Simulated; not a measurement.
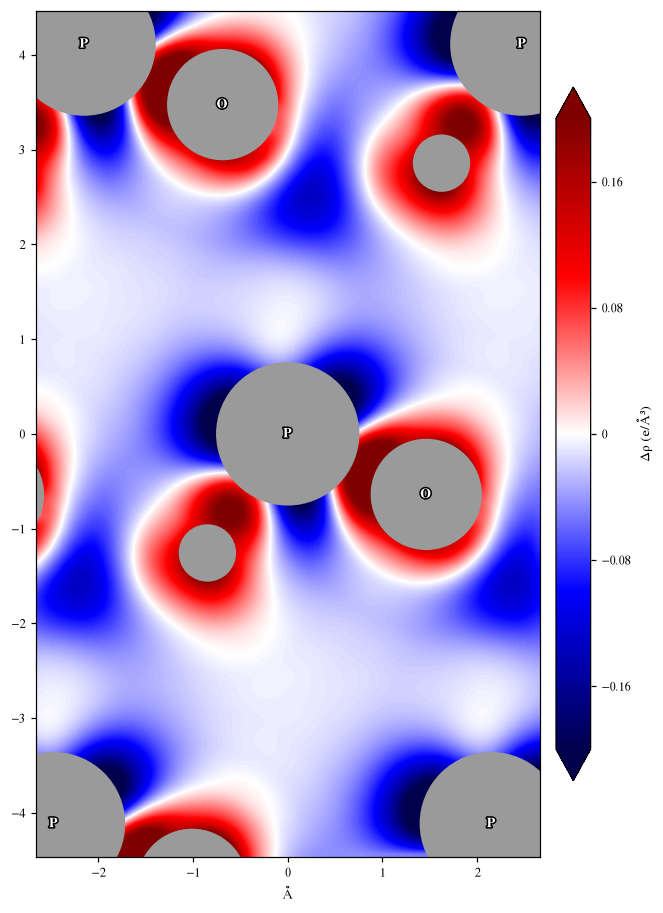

Figure. PNO. Density of the crystal less the sum of free-atom densities: a map on the (11̄0) plane of the conventional cell, with grey discs over the atomic cores. Cores are masked to 0.8 Å (P), 0.6 Å (N) and 0.6 Å (O).

Space group Cc; not relaxed (largest force 0.5 eV/Å); the calculation finds a residual pressure of about 8 GPa at this fixed cell. The cell comes from a database of computed structures, not from a measurement.

The calculation used DFT PBE, scalar-relativistic, plane waves, PAW.

Core electrons are frozen (PAW), so the fields are smoothed inside the atomic spheres.

Q: Describe the bonding charge.

A: N–P (1.55 Å): Δρ is +0.47 e/Å³ at the midpoint (inside or at the edge of a masked core, so read it with care) (this contact isn't in the plane drawn).
- O–P (1.60 Å): Δρ is +0.31 e/Å³ at the midpoint (inside or at the edge of a masked core, so read it with care).
- Over the whole cell, outside the masked cores, the largest gain lies at the edge of the masked cores of P and N, and the largest loss lies at the edge of the masked core of P.
- In all about 0.32 e an atom is rearranged against the free atoms.
- Bader charges: P +3.70, N −2.13 and O −1.57 e.

Q: Metal or insulator at this level?

A: It is gapped, with a Kohn–Sham gap of 5.2 eV on the k-point mesh.

Cost of the run: 65 s on 2 threads of Arm Neoverse N1 (shared host), peak memory 0.44 GiB.
